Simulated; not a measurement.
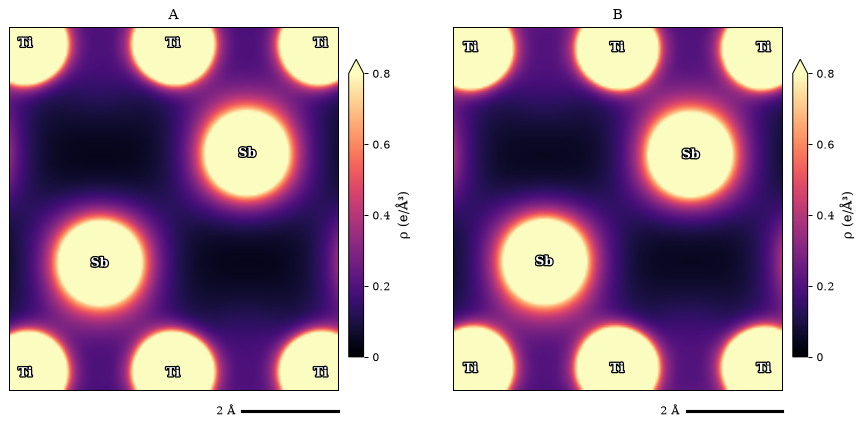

TiSb. The valence pseudo-density of two cells that differ in size and shape, on the (110) plane of each (indices in the axes of the calculation cell), at one length scale and on one colour scale: A has 21.3 Å³ an atom and B 20.0.

Space group P6₃/mmc; computed without spin polarisation.

The calculation used DFT PBEsol, scalar-relativistic, plane waves, PAW.

The density is the valence pseudo-density of a PAW calculation; it isn't the true density close to the nuclei.

### What does the compression do to the bonding and the properties?

From the larger cell to the smaller, Ti–Sb goes from 2.77 to 2.72 Å, and the density at its midpoint from 0.31 to 0.34 e/Å³; the pressure goes from 0.0 to 7 GPa.

Wall times with 4 atoms in the input: PBEsol fixed-volume relaxation, 39 s; PBEsol cell relaxation, 86 s. They ran on one thread of Arm Neoverse V2. Each time covers all that its run computed. The hosts were shared with other jobs. The program was a development build.
